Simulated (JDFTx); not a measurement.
# A series of single points on YAs

System: YAs (Fm-3m, 2 atoms in the cell).
Method: Kohn-Sham DFT of a periodic cell, PBE, PseudoDojo-SR-PBE-0.5-standard, no spin polarisation (JDFTx 1.7.0 (patched build)).

The 7 runs differ only in the geometry, by an even scaling of the cell at fixed fractional positions. The structure derives from an entry of the Crystallography Open Database.

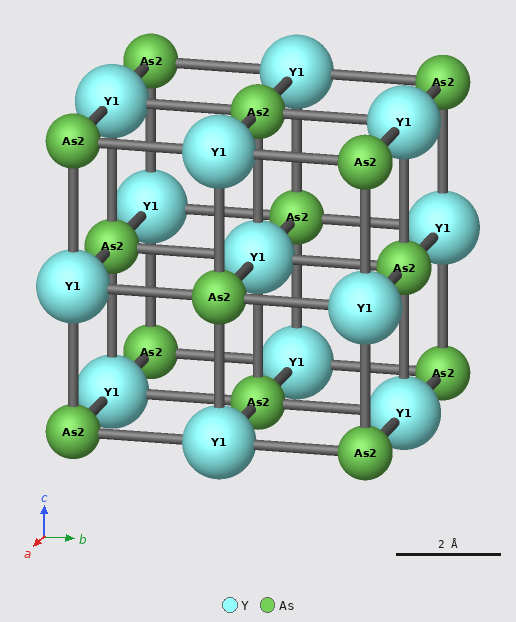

Figure 1. The structure of run 4 (ball-and-stick view of the cell 4 times as large as that of the calculation, set on its symmetry axes, seen slightly off an axis; atoms are numbered from 1 in the order of the input).

**Input of run 4**
```
lattice \
    0.0000000000     5.4896543920     5.4896543920 \
    5.4896543920     0.0000000000     5.4896543920 \
    5.4896543920     5.4896543920     0.0000000000
coords-type Lattice
ion Y      0.5000000000     0.5000000000     0.5000000000 1
ion As     0.0000000000     0.0000000000     0.0000000000 1

ion-species pseudo/Y.upf
ion-species pseudo/As.upf
elec-cutoff 42 336
elec-ex-corr gga-PBE
kpoint-folding 8 8 8
elec-smearing Fermi 0.0018374661
elec-n-bands 19
electronic-SCF nIterations 100 energyDiffThreshold 1e-09
electronic-minimize nIterations 30 energyDiffThreshold 1e-7
forces-output-coords Cartesian

dump-name run.$VAR
dump End Ecomponents EigStats BandEigs Kpoints Forces Stress ElecDensity Dtot KEdensity
```

Command:
```bash
jdftx -c 1 -i YAs.in -o YAs.out
```

Lattice vectors (Å) and fractional positions of run 4:
```
   0.000000    2.905000    2.905000
   2.905000    0.000000    2.905000
   2.905000    2.905000    0.000000
Y   0.500000  0.500000  0.500000
As  0.000000  0.000000  0.000000
```

Run 2 differs from it as follows:
```diff
-    0.0000000000     5.4896543920     5.4896543920 \
-    5.4896543920     0.0000000000     5.4896543920 \
-    5.4896543920     5.4896543920     0.0000000000
+    0.0000000000     5.4154607783     5.4154607783 \
+    5.4154607783     0.0000000000     5.4154607783 \
+    5.4154607783     5.4154607783     0.0000000000
```

**Results, with one run withheld**

| run | volume per atom (Å³) | free energy per atom, from the lowest run given (meV) | pressure (GPa) |
| --- | --- | --- | --- |
| 1 | 23.044 | 29.81 | 6.14 |
| 2 | 23.535 | ? | ? |
| 3 | 24.025 | 4.40 | 2.27 |
| 4 | 24.515 | 0.00 | 0.61 |
| 5 | 25.006 | 0.43 | −0.88 |
| 6 | 25.496 | 5.20 | −2.23 |
| 7 | 25.986 | 13.91 | −3.45 |

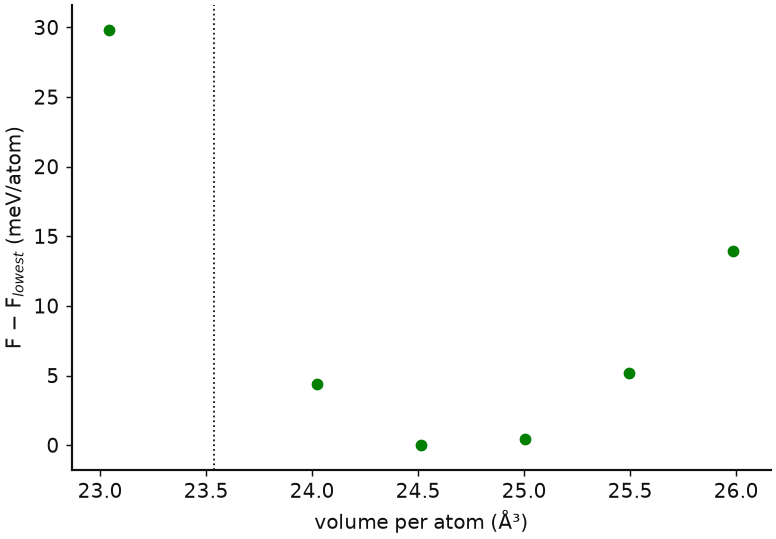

Figure 2. Free energy per atom of the runs given; the dotted line marks run 2.

What should run 2 give?

A cubic polynomial in V^(−2/3) (the Birch–Murnaghan form), fitted to the 6 runs given, misses them by under 0.01 meV per atom. With x = V^(−2/3) − 0.11808 Å⁻², it reads F = −0.33646 + 411.92 x + 9.5142e+05 x² + 5.2439e+05 x³ (meV per atom). At run 2 it gives 14.13 meV per atom, and the run itself gives 14.15. The slope of the fit gives a pressure −dF/dV of 4.11 GPa there, and the run prints 4.11 GPa. The fit has its minimum at 24.713 Å³ per atom, where V d²F/dV² gives 76.1 GPa: the bulk modulus at this level, since symmetry fixes the shape and the positions.

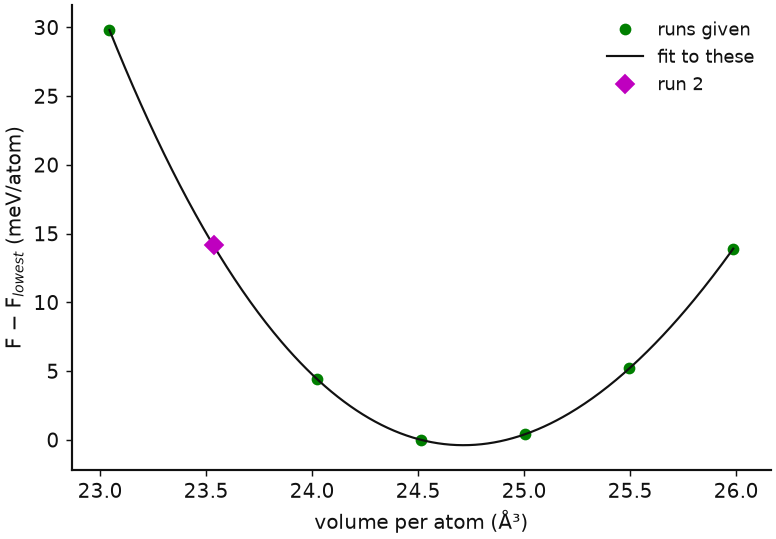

Figure 3. The fit and the withheld run.

**Some lines of the output (run 2)**
```
[...]
unit cell volume = 317.641
     Etot =     -134.6070551723692859
        F =     -134.6071311918993274
	HOMO-LUMO gap: +0.013709
	Optical gap  : +0.031314 at state 12 ( [ +0.000000 +0.250000 +0.250000 ] spin 0 )
```

Cost: 7 timed runs behind this (PBE equation of state; inputs of 2 atoms) needed 2.1 to 2.3 min of wall time each (median 2.2 min), on one thread of Arm Neoverse V1. The hosts were shared with other jobs.
